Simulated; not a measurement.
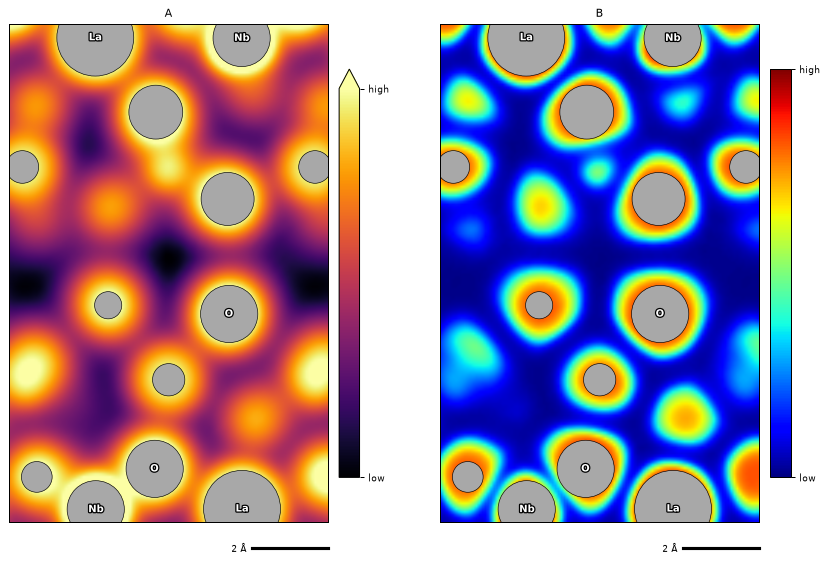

LaNbO4: 2 fields on the (011) plane of the conventional cell, with unlabelled colour scales. Grey discs cover the atomic cores.

Space group C2/c; a structure taken from a database or generated by program, which may or may not match a known phase.

All numbers below come from DFT PBE, scalar-relativistic, plane waves, PAW.

```cif
data_structure
_symmetry_space_group_name_H-M 'P 1'
_symmetry_Int_Tables_number 1
_cell_length_a 7.6717
_cell_length_b 11.7395
_cell_length_c 5.4244
_cell_angle_alpha 90.000
_cell_angle_beta 134.838
_cell_angle_gamma 90.000
_cell_volume 346.42
loop_
_atom_site_label
_atom_site_type_symbol
_atom_site_fract_x
_atom_site_fract_y
_atom_site_fract_z
_atom_site_occupancy
La1 La 0.00000 0.37486 0.25000 1
La2 La 0.50000 0.87486 0.25000 1
La3 La 0.00000 0.62514 0.75000 1
La4 La 0.50000 0.12514 0.75000 1
Nb1 Nb 0.00000 0.87581 0.25000 1
Nb2 Nb 0.50000 0.37581 0.25000 1
Nb3 Nb 0.00000 0.12419 0.75000 1
Nb4 Nb 0.50000 0.62419 0.75000 1
O1 O 0.15736 0.79027 0.16167 1
O2 O 0.65736 0.29027 0.16167 1
O3 O 0.34264 0.29027 0.33833 1
O4 O 0.84264 0.79027 0.33833 1
O5 O 0.34264 0.70973 0.83833 1
O6 O 0.84264 0.20973 0.83833 1
O7 O 0.15736 0.20973 0.66167 1
O8 O 0.65736 0.70973 0.66167 1
O9 O 0.24574 0.96028 0.65471 1
O10 O 0.74574 0.46028 0.65471 1
O11 O 0.25426 0.46028 0.84529 1
O12 O 0.75426 0.96028 0.84529 1
O13 O 0.25426 0.53972 0.34529 1
O14 O 0.75426 0.03972 0.34529 1
O15 O 0.24574 0.03972 0.15471 1
O16 O 0.74574 0.53972 0.15471 1
```

Which field does each panel show? The fields are: electron localisation function and valence pseudo-density.

Answer. Panel A: valence pseudo-density. Panel B: electron localisation function. From the grid: Nb–O (1.87 Å): ρ at the midpoint is about 1.2 e/Å³; the ELF peaks at about 0.80 in the valence shell of O, 0.6 Å from its nucleus, and drops to about 0.30 between the two atoms. La–O (2.52 Å): ρ at the midpoint is about 0.36 e/Å³, with its minimum of 0.32 e/Å³ about 1.4 Å from La; the ELF is about 0.20 at the midpoint: a closed-shell, largely ionic contact.

Cost: the PBE cell relaxation behind this (12 atoms in its input) took 6.4 min of wall time on one thread of Intel Xeon Platinum 8259CL (Skylake/Cascade Lake), with a peak memory of 0.89 GiB. Command: `dft run input.yaml --threads 1 --pin off --max-ram 2560MiB --backend cpu --events-out ev --progress --plain --runs-dir out`. The host was shared with other jobs. The program was a development build.
